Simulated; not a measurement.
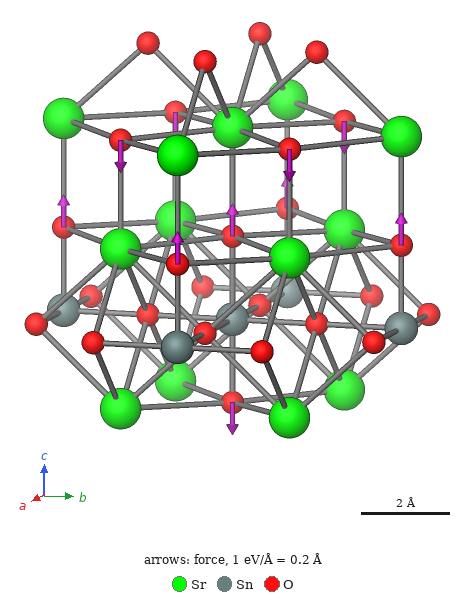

Starting geometry of crystalline Sr$_{2}$SnO$_{4}$ (built on the measured structure type) with the computed forces as purple arrows. Style: ball-and-stick. Shown: the atoms within 5.0 Å of the atom that moves most (axes of the conventional cell (2 times the calculation's cell)), slightly off an axis. Lengths and directions refer to the drawn axes.

Method: DFT, PBE, plane waves, PAW.

Input
```yaml
crystal:
  lattice:
    - [-2.0185, 2.0185, 6.265]
    - [2.0185, -2.0185, 6.265]
    - [2.0185, 2.0185, -6.265]
  atoms:
    - { symbol: Sr, position: [0.353, 0.353, 0.0] }
    - { symbol: Sr, position: [0.647, 0.647, 0.0] }
    - { symbol: Sn, position: [0.0, 0.0, 0.0] }
    - { symbol: O, position: [0.153, 0.153, 0.0] }
    - { symbol: O, position: [0.847, 0.847, 0.0] }
    - { symbol: O, position: [0.0, 0.5, 0.5] }
    - { symbol: O, position: [0.5, 0.0, 0.5] }
kpoints:
  mp_grid: { grid: [8, 8, 8] }
hamiltonian:
  xc: pbe
scf:
  occupations: { method: fermi_dirac, width: 0.02 }
relax:
  f_tol: 0.005
  cell: {}
```

Launched with:
```bash
dft run input.yaml --threads 4 --pin off --max-ram 7372MiB --backend cpu --events-out ev --progress --plain --runs-dir out
```

Q: What follows when this structure is relaxed?

A: It isn't relaxed: the largest force vector, on O atoms, is 3.82 eV/Å. The atoms end up moving mostly along the starting forces (cosine between the two patterns 1.00). The largest moves relative to the cell, 0.14 Å, are those of O4 and O5. O4 goes along +c. Largest moves by element: O 0.14 Å, Sr 0.01 Å. Sn stays in place. Cell: a = b 4.037 → 4.114 Å (+1.9 %), c 12.530 → 12.667 Å (+1.1 %). Volume +5.0 %. Near-neighbour distances that change, for instance: Sn3–O4 1.917 → 2.080 Å, Sr1–O4 2.506 → 2.401 Å, Sr1–O5 2.856 → 2.918 Å, Sn3–O6 2.018 → 2.057 Å. Among the angles between lasting bonds that change: Sr2–O4–Sr2 177.0° → 171.0°, Sr1–O4–Sr2 91.5° → 94.5°, Sr2–O4–Sn3 88.5° → 85.5°. The space group stays I4/mmm (No. 139). Over 9 accepted moves (12 points after the start) the energy falls by 90.1 meV per atom. Largest force component: 3.8 eV/Å at the start, under 0.0001 eV/Å at the end. Pressure: 11.14 GPa at the start and 0.01 GPa at the end. The line search rejected the trial step at point 10 of the run, counted from 0. At 2 points the geometry stayed and the basis and grid were re-selected for the new cell (energy shift of 2.8 meV per atom at most each time).

A run of the PBE relaxation behind this (7 atoms in its input) took 44 s (wall time) on 4 threads of Arm Neoverse V1, with a peak memory of 0.54 GiB. The host was shared, and the program was a development build.
